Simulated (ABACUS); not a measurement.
# YSe: 7 runs along one coordinate

System: YSe (Fm-3m, 2 atoms in the cell).
Method: Kohn-Sham DFT of a periodic cell, PBE, PseudoDojo NC SR 0.4.1 PBE standard, no spin polarisation (ABACUS 3.10.1).

The 7 runs differ only in the geometry, by an even scaling of the cell at fixed fractional positions. The structure derives from an entry of the Crystallography Open Database.

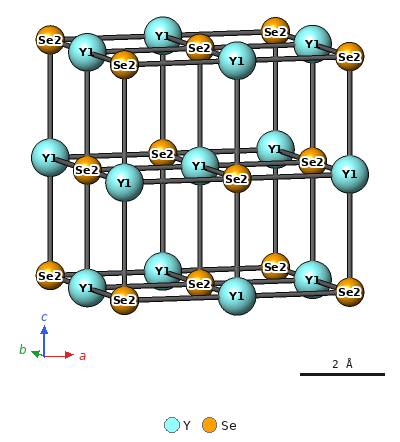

Figure 1. The structure of run 4 (ball-and-stick view of the cell 4 times as large as that of the calculation, set on its symmetry axes, seen slightly off an axis; atoms are numbered from 1 in the order of the input).

## Input file of run 4
```
INPUT_PARAMETERS
suffix              YSe
calculation         scf
basis_type          lcao
pseudo_dir          ./
orbital_dir         ./
symmetry            1
dft_functional      pbe
ecutwfc             100
pseudo_rcut         10
nspin               1
nbands              18
ks_solver           genelpa
smearing_method     fd
smearing_sigma      0.00367493
scf_thr             1e-07
scf_nmax            100
mixing_type         broyden
mixing_beta         0.7
cal_force           1
cal_stress          1
out_mul             1
```

## File STRU of run 4
```
ATOMIC_SPECIES
Y 88.9058 Y.upf
Se 78.9710 Se.upf

NUMERICAL_ORBITAL
Y_confined-atom_8au_3s2p2d1f.orb
Se_confined-atom_7au_2s2p2d.orb

LATTICE_CONSTANT
1.8897261246

LATTICE_VECTORS
0.0000000000 2.8515000000 2.8515000000
2.8515000000 0.0000000000 2.8515000000
2.8515000000 2.8515000000 0.0000000000

ATOMIC_POSITIONS
Direct

Y
0.0
1
0.5000000000 0.5000000000 0.5000000000 1 1 1

Se
0.0
1
0.0000000000 0.0000000000 0.0000000000 1 1 1
```

## File KPT of run 4
```
K_POINTS
0
Gamma
8 8 8 0 0 0
```

Command:
```bash
OMP_NUM_THREADS=1 mpirun -np 4 abacus > log
```

Lattice vectors (Å) and fractional positions of run 4:
```
   0.000000    2.851500    2.851500
   2.851500    0.000000    2.851500
   2.851500    2.851500    0.000000
Y   0.500000  0.500000  0.500000
Se  0.000000  0.000000  0.000000
```

Run 3 differs from it as follows:
```diff
-0.0000000000 2.8515000000 2.8515000000
-2.8515000000 0.0000000000 2.8515000000
-2.8515000000 2.8515000000 0.0000000000
+0.0000000000 2.8323618395 2.8323618395
+2.8323618395 0.0000000000 2.8323618395
+2.8323618395 2.8323618395 0.0000000000
```

## Results, with one run withheld

```tsv
run	volume per atom (Å³)	free energy per atom, from the lowest run given (meV)	pressure (GPa)
1	21.795	67.02	10.05
2	22.258	41.43	7.61
3	22.722	?	?
4	23.186	9.90	3.45
5	23.649	2.55	1.67
6	24.113	0.00	0.06
7	24.577	2.04	−1.39
```

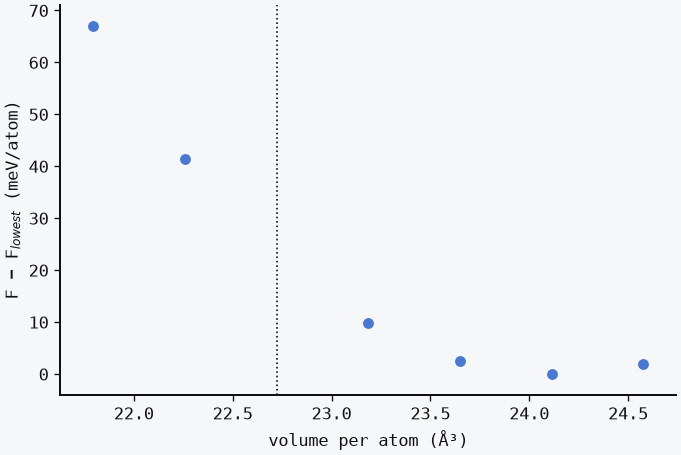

Figure 2. Free energy per atom of the runs given; the dotted line marks run 3.

What should run 3 give?

A cubic polynomial in V^(−2/3) (the Birch–Murnaghan form), fitted to the 6 runs given, misses them by at most 0.07 meV per atom. With x = V^(−2/3) − 0.12284 Å⁻², it reads F = 8.9997 + 5797.6 x + 9.4706e+05 x² + 2.0506e+06 x³ (meV per atom). At run 3 it gives 22.63 meV per atom, and the run itself gives 22.63. The slope of the fit gives a pressure −dF/dV of 5.42 GPa there, and the run prints 5.42 GPa. The fit has its minimum at 24.132 Å³ per atom, where V d²F/dV² gives 78.5 GPa: the bulk modulus at this level, since symmetry fixes the shape and the positions.

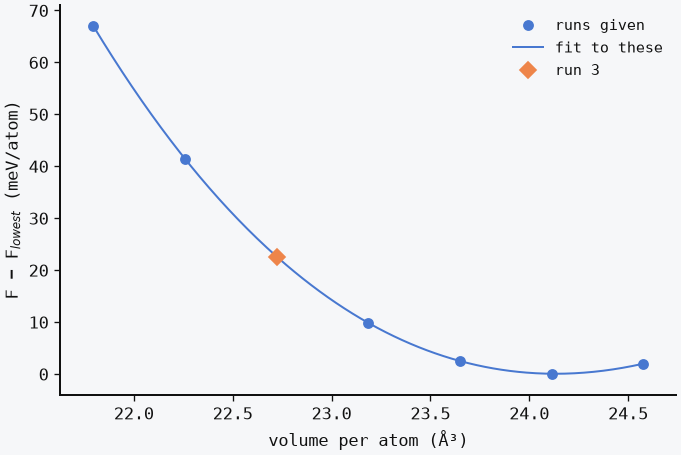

Figure 3. The fit and the withheld run.

## Some lines of the output (run 3)
```
[...]
                             Volume (A^3) = 45.4439
 E_Fermi        1.0186220649         13.8590641909
 E_Fermi        1.0129203442         13.7814883012
 E_Fermi        1.0159907635         13.8232634992
 E_Fermi        1.0162005830         13.8261182398
 E_Fermi        1.0163554052         13.8282247040
 E_Fermi        1.0163509692         13.8281643488
 E_Fermi        1.0163539097         13.8282043565
 E_KS(sigma->0) -324.3194201646      -4412.5920862953
 E_Fermi        1.0163543940         13.8282109463
 final etot is -4412.5978573 eV
 EFERMI = 13.828210946 eV
 TOTAL-PRESSURE: 54.221235 KBAR
 !FINAL_ETOT_IS -4412.5978573497523030 eV
```

Notes: Points of doubt noted for this run: home made orbitals.

Wall times with 2 atoms in the input: PBE single point, 5.9 s; PBE equation of state (6 runs), 4.8 to 6.6 s each. They ran on 4 MPI ranks of AMD EPYC 7B13 (Zen 3). Each time covers all that its run computed. The hosts were shared, so the times are rough.
